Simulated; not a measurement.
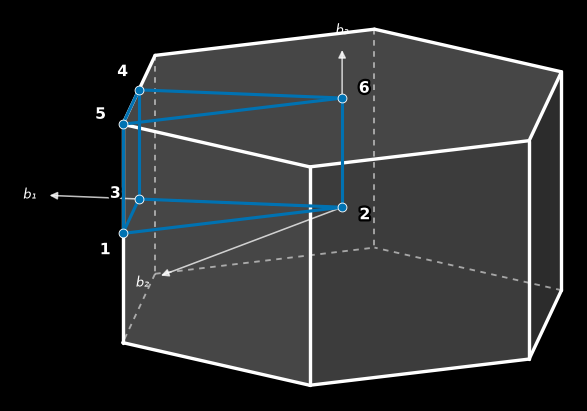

The first Brillouin zone of a primitive hexagonal lattice (hP; extended symbol hP2) is drawn with its special points numbered. Crystal: Sc, a calculation's input that goes back to an entry of the Crystallography Open Database (an earlier step may have relaxed or displaced it). All values are computed from the atomic coordinates in the standard setting (tolerance 0.002 Å).

a = 3.319 Å, b = 3.319 Å, c = 5.163 Å, α = 90.00°, β = 90.00°, γ = 120.00°.

Labels and path follow the convention of Hinuma et al. (2017), as computed by seekpath; the arrows show the directions of the reciprocal primitive vectors b₁, b₂, b₃, in which coordinates are given.

> Which special point is each number?

```tsv
no.	label	coordinates
1	K	(1/3, 1/3, 0)
2	Γ	(0, 0, 0)
3	M	(1/2, 0, 0)
4	L	(1/2, 0, 1/2)
5	H	(1/3, 1/3, 1/2)
6	A	(0, 0, 1/2)
```

Timing: the PBE single point behind this (2 atoms in its input) took 22 s of wall time on one thread of Intel Xeon 6975P-C (Granite Rapids). The host was shared, and the program was a development build.
